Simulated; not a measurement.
The structure in question:

```
Pt
1.0
     2.73505    0.00000    0.00000
     0.00000    2.93652    0.00000
     0.00000    0.00000    3.86794
Pt
2
Cartesian
  0.0000 0.0000 0.0000
  1.3675 1.4683 1.9340
```

> Characterise the structure given above.

The element is platinum. The space group is Immm (No. 71); the lattice is body-centred orthorhombic. The cell holds two atoms. Pt bonds to twelve Pt in a distorted cuboctahedral arrangement at 2.74 to 2.94 Å. The bonds build a three-dimensional framework.

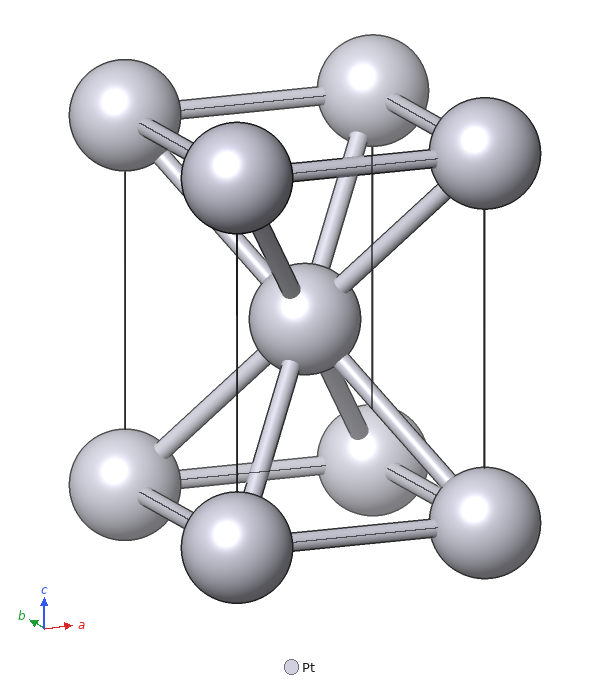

We look at a ball-and-stick model of the crystal slightly off an axis. The lines enclose the conventional unit cell; boundary atoms appear with their images. Colours: platinum light grey.

The cell started as a structure based on an entry of the Materials Project. The cell was then strained or its atoms displaced on purpose. A calculation with the program used it as input.

The PBE single point behind this (2 atoms in its input) took 5.9 s of wall time on 4 threads of Arm Neoverse V2, with a peak memory of 0.63 GiB. The host was shared, so the time is rough. The program was a development build.
